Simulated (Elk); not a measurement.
System InN (space group P6_3mc, No. 186); source of the atomic positions: a calculation's input that goes back to an entry of the Crystallography Open Database (an earlier step may have relaxed or displaced it).

```cif
data_structure
_symmetry_space_group_name_H-M 'P 1'
_symmetry_Int_Tables_number 1
_cell_length_a 3.5330
_cell_length_b 3.5330
_cell_length_c 5.6930
_cell_angle_alpha 90.000
_cell_angle_beta 90.000
_cell_angle_gamma 120.000
_cell_volume 61.54
loop_
_atom_site_label
_atom_site_type_symbol
_atom_site_fract_x
_atom_site_fract_y
_atom_site_fract_z
_atom_site_occupancy
In1 In 0.33333 0.66667 0.00000 1
In2 In 0.66667 0.33333 0.50000 1
N1 N 0.33333 0.66667 0.37500 1
N2 N 0.66667 0.33333 0.87500 1
```

Describe the stacking along c, with columns A (0, 0), B (1/3, 2/3), C (2/3, 1/3) of the hexagonal mesh.

In(B) – N(B) – In(C) – N(C) (four layers in 5.69 Å).

N layers alone: BC, the hexagonal close-packed type.

In: two tetrahedral sites (per hexagonal cell).

Polytype symbol 2H, the symbol of a tetrahedral polytype (number of double layers in the repeat and lattice).

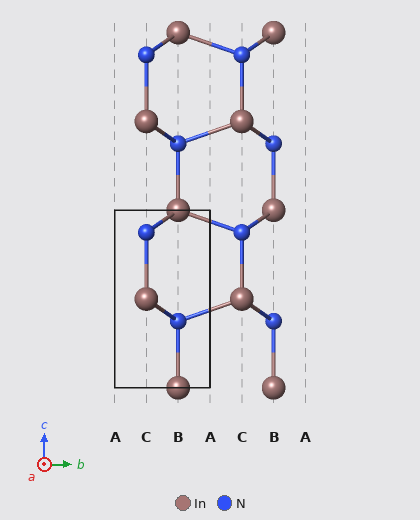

Projection along an edge of the hexagonal mesh, stacking direction c upwards. The dashed lines mark the three columns A (0, 0), B (1/3, 2/3) and C (2/3, 1/3). The sequence starts with the first layer at or above the cell's origin.

Time and hardware: a run of the calculation behind this (4 atoms in its input) took 10 min (wall time) on one thread of Arm Neoverse V1. Launch command: `OMP_NUM_THREADS=1 elk`. The host was shared with other jobs, which can slow a run.
